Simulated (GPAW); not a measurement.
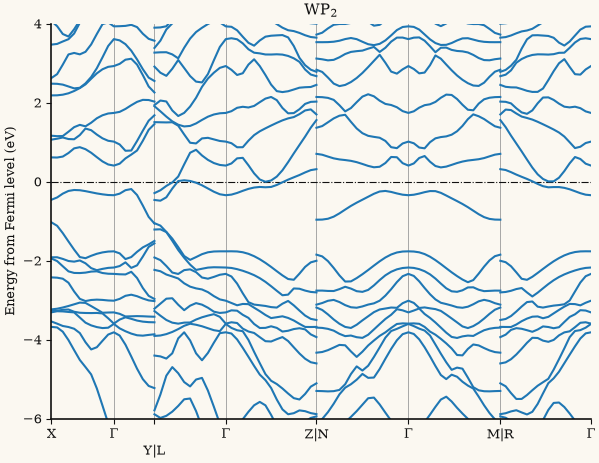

Band structure of WP₂, space group C2/m, 6 atoms in the primitive cell (a = 4.54 Å, b = 4.54 Å, c = 7.47 Å, α = 117.36°, β = 117.36°, γ = 40.88°). GPAW; PBEsol, PAW data sets generated in the run's folder for this functional, no spin polarisation, no spin-orbit coupling, 6×6×3 k mesh, 600 eV cutoff, Fermi-Dirac smearing of 0.05 eV. Energies are counted from the Fermi level.

A metal: bands cross the Fermi level along this path. At X the nearest levels lie 0.46 eV below and 0.61 eV above the Fermi level.

Spin-orbit coupling is left out, which matters for W. The k mesh is thin for a metal, so its Fermi level is uncertain by some hundredths of an eV. Bands are joined in order of energy, so crossings between the computed points show as kinks or gaps. In reduced coordinates of the cell that was run, X is (0.5, 0.5, −0.5), Y is (0, 0, 0.5), L is (0.5, 0.5, 0), Z is (0, −0.5, 0), N is (0.5, 0, −0.5), M is (0, −0.5, 0.5) and R is (0.5, 0, 0).

Timing: the PBEsol band structure behind this (6 atoms in its input) needed 7.6 min of wall time on one thread of Arm Neoverse V1. The host was shared with other jobs.
